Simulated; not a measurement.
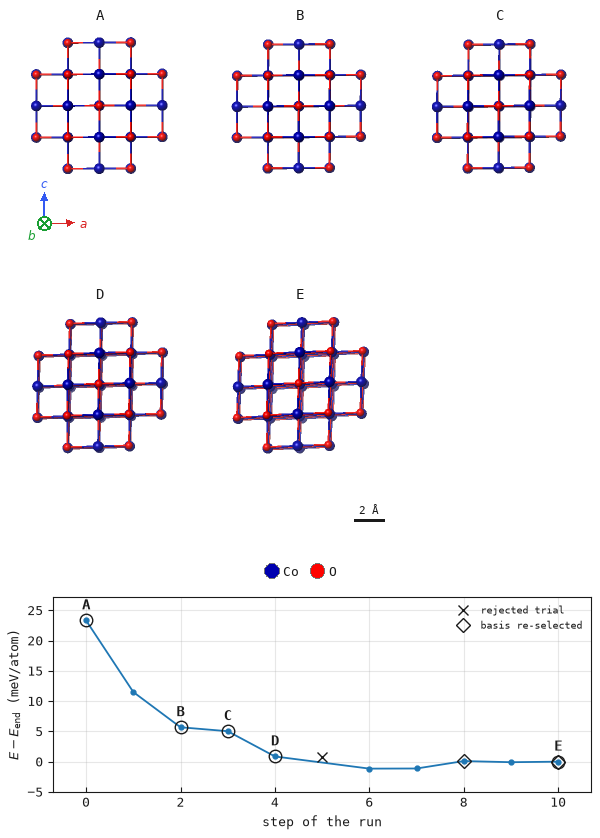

Frames of a relaxation of solid CoO (set up in R-3m), marked on the history of the run. Style: ball-and-stick. Shown: the larger cell on standard axes (4 times the calculation's cell), along the b axis.

Case: ferromagnetic.

All numbers below come from DFT PBEsol, scalar-relativistic, plane waves, PAW. Settings: plane-wave cutoff 420 eV; k-point mesh 18 × 18 × 18; occupations gaussian; smearing width 0.1 eV; collinear spin; cell and atoms relaxed; force threshold 0.01 eV/Å; at most 60 steps.

Describe the path.

Answer. After 7 accepted moves (10 points after the start) the energy has fallen by 23.3 meV per atom. All forces vanish by symmetry, so only the cell relaxes. The pressure goes from −9.01 to 0.00 GPa. The line search rejected the trial step at point 5 of the run, counted from 0. The SCF was repeated twice at an unchanged geometry on a basis and grid sized afresh for the cell, which shifted the energy by 1.2 meV per atom at most. The atoms keep their places relative to the cell (all moves are under 0.005 Å). The drawn cell changes as follows: a = b = c 4.247 → 4.166 Å (−1.9 %), α 90.3° → 94.3°, β 89.7° → 85.7°, γ 89.7° → 85.7°; the volume changes by −6.5 %. Among the contacts that change: Co–O 2.124 → 2.083 Å. Among the angles between lasting bonds that change: O–Co–O 90.3° → 94.3°, Co–O–Co 90.3° → 94.3°, O–Co–O 89.7° → 85.7°. The space group stays R-3m (No. 166). Energy changes below include the shifts from bases selected anew. From step 0 to 2: volume −5.4 %, energy −17.6 meV per atom. From step 2 to 3: volume −0.3 %, energy −0.7 meV per atom. From step 3 to 4: volume +0.2 %, energy −4.2 meV per atom. From step 4 to 10: volume −1.0 %, energy −0.9 meV per atom.

```json
{"step": "0", "E − E(0), meV/atom": "0.00", "pressure, GPa": "-9.01", "volume, Å³/atom": "9.578", "note": ""}
{"step": "1", "E − E(0), meV/atom": "-11.82", "pressure, GPa": "-4.78", "volume, Å³/atom": "9.333", "note": ""}
{"step": "2", "E − E(0), meV/atom": "-17.64", "pressure, GPa": "-0.09", "volume, Å³/atom": "9.063", "note": ""}
{"step": "3", "E − E(0), meV/atom": "-18.30", "pressure, GPa": "0.39", "volume, Å³/atom": "9.035", "note": ""}
{"step": "4", "E − E(0), meV/atom": "-22.47", "pressure, GPa": "-0.64", "volume, Å³/atom": "9.053", "note": ""}
{"step": "5", "E − E(0), meV/atom": "-22.51", "pressure, GPa": "-0.38", "volume, Å³/atom": "8.941", "note": "rejected"}
{"step": "6", "E − E(0), meV/atom": "-24.48", "pressure, GPa": "0.11", "volume, Å³/atom": "8.974", "note": ""}
{"step": "7", "E − E(0), meV/atom": "-24.46", "pressure, GPa": "-0.01", "volume, Å³/atom": "8.978", "note": ""}
{"step": "8", "E − E(0), meV/atom": "-23.23", "pressure, GPa": "-0.21", "volume, Å³/atom": "8.978", "note": "same geometry, new basis"}
{"step": "9", "E − E(0), meV/atom": "-23.42", "pressure, GPa": "0.01", "volume, Å³/atom": "8.959", "note": ""}
{"step": "10", "E − E(0), meV/atom": "-23.33", "pressure, GPa": "0.00", "volume, Å³/atom": "8.959", "note": "same geometry, new basis"}
```

Run time: the PBEsol cell relaxation behind this (2 atoms in its input) took 2.6 min of wall time on one thread of Intel Xeon 6975P-C (Granite Rapids), with a peak memory of 0.69 GiB. The command was `dft run input.yaml --threads 1 --pin off --max-ram 2560MiB --backend cpu --events-out ev --progress --plain --runs-dir out`. The host was shared, and the program was a development build.
